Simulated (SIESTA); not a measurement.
# A series of single points on Bi$_{2}$Te

System: Bi$_{2}$Te (I-42d, 6 atoms in the cell).
Method: Kohn-Sham DFT of a periodic cell, LDA, PseudoDojo 0.4 standard, converted to PSML, no spin polarisation (SIESTA 5.4.2).

The 7 runs differ only in the geometry, by an even scaling of the cell at fixed fractional positions. The structure derives from a Materials Project entry.

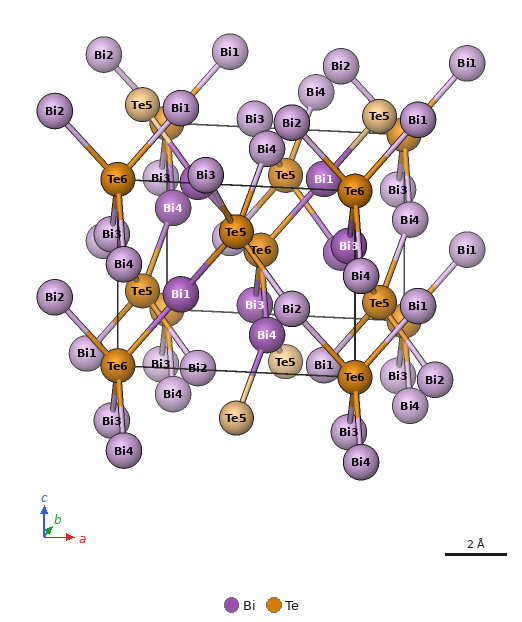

Figure 1. The structure of run 4 (ball-and-stick view of the cell 2 times as large as that of the calculation, set on its symmetry axes, seen slightly off an axis; neighbours outside the cell are drawn fainter; atoms are numbered from 1 in the order of the input). An atom can appear more than once, as a periodic image.

## Input of run 4
```
SystemName                      Bi2Te
SystemLabel                     Bi2Te
NumberOfSpecies                 2
NumberOfAtoms                   6
%block ChemicalSpeciesLabel
  1  83 Bi
  2  52 Te
%endblock ChemicalSpeciesLabel

LatticeConstant                 1.0 Ang
%block LatticeVectors
    -4.0079070000     4.0079070000     3.1743210000
     4.0079070000    -4.0079070000     3.1743210000
     4.0079070000     4.0079070000    -3.1743210000
%endblock LatticeVectors
AtomicCoordinatesFormat         Fractional
%block AtomicCoordinatesAndAtomicSpecies
     0.4524660000     0.6250000000     0.3274660000  1  Bi
     0.2975340000     0.1250000000     0.6725340000  1  Bi
     0.8750000000     0.5475340000     0.1725340000  1  Bi
     0.3750000000     0.7024660000     0.8274660000  1  Bi
     0.7500000000     0.2500000000     0.5000000000  2  Te
     0.0000000000     0.0000000000     0.0000000000  2  Te
%endblock AtomicCoordinatesAndAtomicSpecies

%block kgrid.MonkhorstPack
    4   0   0  0.0
    0   4   0  0.0
    0   0   4  0.0
%endblock kgrid.MonkhorstPack
XC.Functional                   LDA
XC.Authors                      PW92
PAO.BasisSize                   DZP
PAO.EnergyShift                 0.003 Ry
Mesh.Cutoff                     500 Ry
OccupationFunction              FD
ElectronicTemperature           0.05 eV
MaxSCFIterations                120
SCF.MustConverge                false
SCF.Mixer.Method                Pulay
SCF.Mixer.Weight                0.25
SCF.Mixer.History               8
SCF.DM.Tolerance                5.0e-05
SCF.H.Tolerance                 1.0e-03 eV
WriteForces                     true
Charge.Mulliken                 end
%block PAO.Basis
  Bi 4
  n=6 0 2
    5.772 0.000
  n=6 1 2
    8.049 0.000
  n=5 2 2
    3.889 0.000
  n=6 2 1
    8.049
  Te 4
  n=5 0 2
    5.613 0.000
  n=5 1 2
    7.253 0.000
  n=4 2 2
    3.260 0.000
  n=5 2 1
    7.253
%endblock PAO.Basis
```

Command:
```bash
siesta < Bi2Te.fdf > Bi2Te.out 2>&1
```

Lattice vectors (Å) and fractional positions of run 4:
```
  -4.007907    4.007907    3.174321
   4.007907   -4.007907    3.174321
   4.007907    4.007907   -3.174321
Bi  0.452466  0.625000  0.327466
Bi  0.297534  0.125000  0.672534
Bi  0.875000  0.547534  0.172534
Bi  0.375000  0.702466  0.827466
Te  0.750000  0.250000  0.500000
Te  0.000000  0.000000  0.000000
```

Run 6 differs from it as follows:
```diff
-    -4.0079070000     4.0079070000     3.1743210000
-     4.0079070000    -4.0079070000     3.1743210000
-     4.0079070000     4.0079070000    -3.1743210000
+    -4.0606486667     4.0606486667     3.2160931719
+     4.0606486667    -4.0606486667     3.2160931719
+     4.0606486667     4.0606486667    -3.2160931719
```

## Results, with one run withheld

```csv
run,volume per atom (Å³),"free energy per atom, from the lowest run given (meV)",pressure (GPa)
1,31.954,0.00,0.12
2,32.634,1.97,−1.02
3,33.314,8.50,−2.03
4,33.993,19.10,−2.94
5,34.673,33.31,−3.74
6,35.353,?,?
7,36.033,71.01,−5.08
```

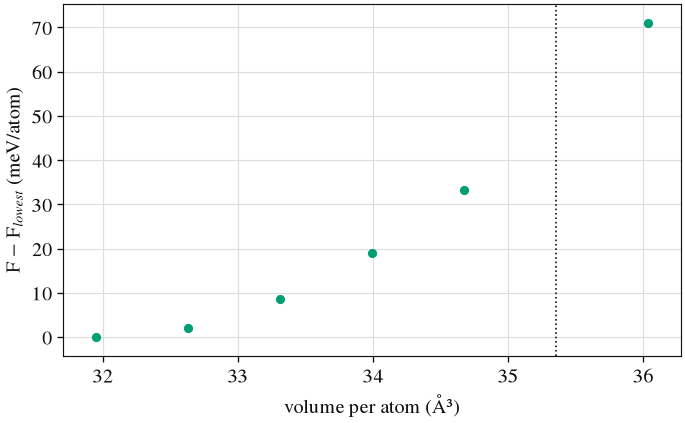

Figure 2. Free energy per atom of the runs given; the dotted line marks run 6.

What should run 6 give?

A cubic polynomial in V^(−2/3) (the Birch–Murnaghan form), fitted to the 6 runs given, misses them by at most 0.01 meV per atom. With x = V^(−2/3) − 0.09580 Å⁻², it reads F = 14.462 − 8560.3 x + 1.2518e+06 x² + 3.7881e+06 x³ (meV per atom). At run 6 it gives 50.74 meV per atom, and the run itself gives 50.73. The slope of the fit gives a pressure −dF/dV of −4.45 GPa there, and the run prints −4.45 GPa. The fit has its minimum at 32.022 Å³ per atom, where V d²F/dV² gives 56.4 GPa. Cell shape and fractional positions are held, so this is the stiffness under even scaling; the relaxed bulk modulus wasn't computed.

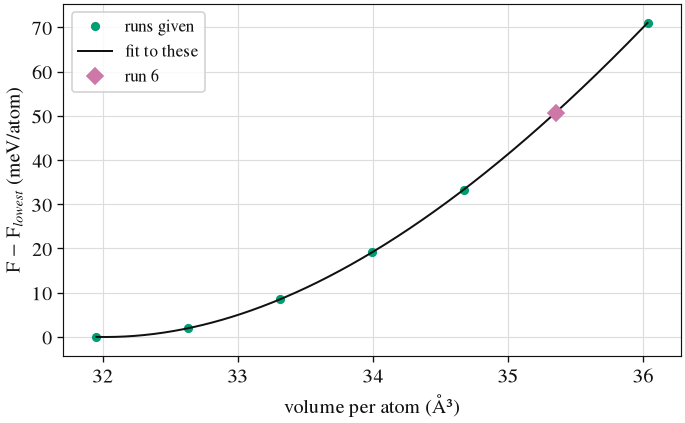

Figure 3. The fit and the withheld run.

## Some lines of the output (run 6)
```
[...]
outcell: Cell volume (Ang**3)        :    212.1189
stepf: Fermi-Dirac step function
siesta: Etot    =    -14608.060081
siesta: FreeEng =    -14608.081440
        iscf     Eharris(eV)        E_KS(eV)     FreeEng(eV)     dDmax    Ef(eV) dHmax(eV)
siesta: E_KS(eV) =           -14608.5719
siesta: E_KS - E_eggbox =    -14608.5719
siesta: Etot    =    -14608.571900
siesta: FreeEng =    -14608.600334
siesta:         Fermi =      -4.318224
siesta: Cell volume =        212.118938 Ang**3
    Orbital volume contribution        =           6.542641 eV
```

Notes: Points of doubt noted for this run: mulliken charges of long orbitals. Spin–orbit coupling is left out, which matters for Bi. With a small basis of atomic orbitals these values can differ much from converged plane-wave results.

Timing: 7 timed runs behind this (LDA single point; inputs of 6 atoms) took 40 to 51 s of wall time each (median 43 s), on one thread of AMD EPYC 9R45 (Zen 5). Launch command of the longest: `siesta Bi2Te.fdf > Bi2Te.out 2>&1`. The hosts were shared with other jobs, which can slow a run.
